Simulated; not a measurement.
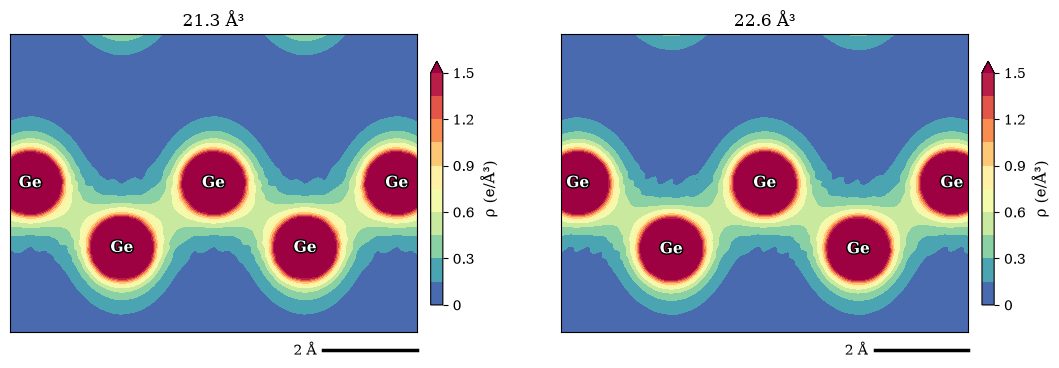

Ge. The valence pseudo-density of cells scaled evenly to different volumes (given per atom above each panel), on the (011̄) plane of each (indices in the axes of the cell below), at one length scale and on one colour scale.

Computed with an electronic-structure code, Kohn-Sham DFT of a periodic cell, LDA, built-in PAW.

The density is the valence pseudo-density of a PAW calculation; it isn't the true density close to the nuclei.

The largest cell:

```
CELL_PARAMETERS angstrom
0.00000 2.82891 2.82891
2.82891 0.00000 2.82891
2.82891 2.82891 0.00000
ATOMIC_POSITIONS crystal
Ge 0.75000 0.75000 0.75000
Ge 0.50000 0.50000 0.50000
```

| volume (Å³/atom) | Ge–Ge contact in the plane (Å) | ρ at its midpoint (e/Å³) | pressure (GPa) | 
| --- | --- | --- | --- |
| 21.28 | 2.400 | 0.545 | 3.3 | 
| 21.73 | 2.417 | ? | ? | 
| 22.64 | 2.450 | 0.503 | −1.3 | 

What values belong in the row with question marks?

Over the known rows ln ρ falls by 1.60 per Å of Ge–Ge distance (the line through the two), which gives 0.530 e/Å³ at 2.417 Å; the calculation gives 0.530 e/Å³. For the pressure, a straight line in volume between the neighbouring rows gives 1.8 GPa; the calculation gives 1.6.

Wall-clock times with 2 atoms in the input: LDA single point (2 runs), 1 s each; LDA band structure, 2.8 s. They ran on 2 threads of Arm Neoverse V1. The times give a sense of scale, and aren't a controlled comparison. The hosts were shared, so the times are rough. The program was a development build.
